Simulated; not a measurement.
Consider Rh.

Input

```
crystal:
  lattice:
    - [0.0, 1.8999513062, 1.8999513062]
    - [1.7099561756, 0.0, 1.8999513062]
    - [1.7099561756, 1.8999513062, 0.0]
  atoms:
    - { symbol: Rh, position: [0.0, 0.0, 0.0] }
basis:
  ecutwfc: 500
kpoints:
  mp_grid: { grid: [28, 28, 28] }
hamiltonian:
  xc: r2scan
scf:
  occupations: { method: gaussian, width: 0.15 }
output:
  forces: true
  stress: true
  eigenvalues: true
  write_density: true
  write_potential: true
  elf: true
  volumetric_format: npy
```

Command:

```sh
dft run input.yaml --threads 1 --pin off --max-ram 2560MiB --backend cpu --events-out ev --progress --plain --runs-dir out
```

Below, planes, directions and counts refer to the conventional cell (a = 2.69 Å, b = 2.69 Å, c = 3.42 Å, α = 90.00°, β = 90.00°, γ = 90.00°).

Space group I4/mmm; changed on purpose from its base cell (strain -0.1000 x Voigt [1, 0, 0, 0, 0, 0], atoms carried along); computed pressure about 41 GPa in this cell; computed without spin polarisation.

Theory: DFT r2SCAN, scalar-relativistic, plane waves, PAW.

Predict the valence pseudo-density and electron localisation function between the atoms.

Answer. Rh–Rh (2.56 Å): ρ at the midpoint is about 0.46 e/Å³; the ELF is about 0.25 at the midpoint (no localised pair shows between them).
Rh–Rh (2.69 Å): the density is about 0.38 e/Å³ at the midpoint; the ELF is about 0.25 at the midpoint; no shared electron pair shows on this line.

Does the calculation make it a metal, or give it a gap?

Answer. It has no gap at the Fermi level at this level of theory.

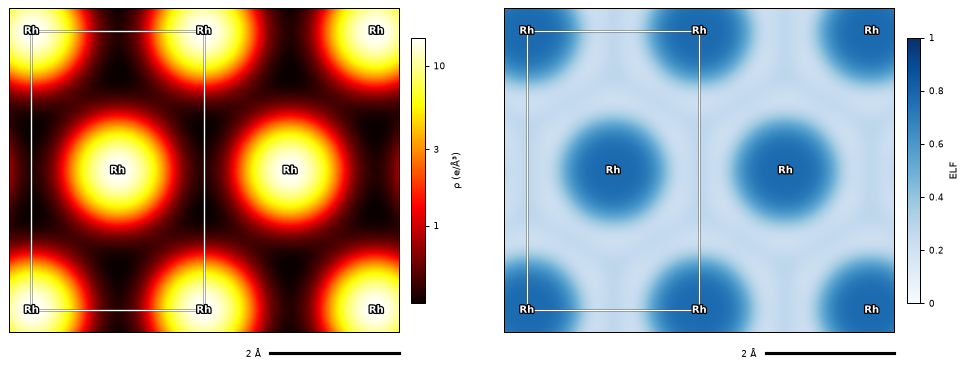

Computed valence pseudo-density and electron localisation function on the (011̄) plane of the conventional cell, in this order. 

In a PAW calculation such maps are meaningful between the atoms, not at the nuclei.

Run time: the r2SCAN single point behind this took 72 s of wall time on one thread of Intel Xeon at 2.5 GHz (Skylake/Cascade Lake), with a peak memory of 0.61 GiB. The host was shared, and the program was a development build.
